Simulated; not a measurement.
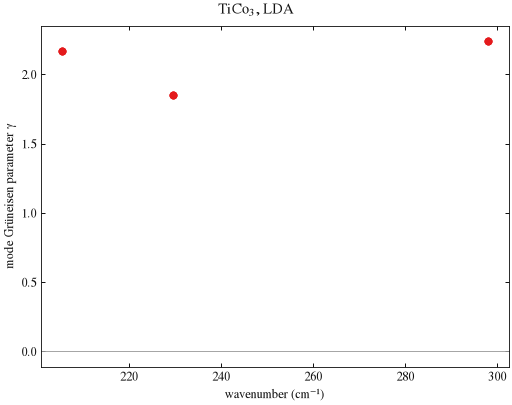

The figure shows the mode Grüneisen parameters against frequency for TiCo₃, space group Pm-3m (No. 221).

Starting cell:
```
CELL_PARAMETERS angstrom
3.49422 0.00000 0.00000
0.00000 3.49422 0.00000
0.00000 0.00000 3.49422
ATOMIC_POSITIONS crystal
Ti 0.00000 0.00000 0.00000
Co 0.00000 0.50000 0.50000
Co 0.50000 0.00000 0.50000
Co 0.50000 0.50000 0.00000
```

Calculation: mode Grüneisen parameters, minus d ln(frequency) over d ln(volume), from cells at 0.98 and 1.02 times the rest volume with shape and atoms relaxed, modes matched by rank; plane waves with PAW datasets, Γ-centred k mesh. Level: LDA, no spin polarisation.

- wave cutoff: 420 eV
- k mesh: 12×12×12
- occupations: Fermi–Dirac
- smearing width: 0.15 eV
- phonon method: linear response
- q mesh: 1×1×1

### What range do the mode Grüneisen parameters cover, and does any mode soften under pressure?

They run from 1.85 to 2.24; none is negative, so every mode shown stiffens under compression.

Note: metal sensitive to the k mesh; no spin polarisation, a magnetic state may lie lower.

Wall-clock times: LDA single point (2 runs, 4 atoms), 3.7 to 4.5 s each; LDA cell relaxation (4 atoms), 24 s; LDA phonon run (3 runs), 2.4 to 2.5 min each. They ran on 2 threads of Arm Neoverse V1. This isn't a like-for-like benchmark. The hosts were shared with other jobs. The program was a development build.
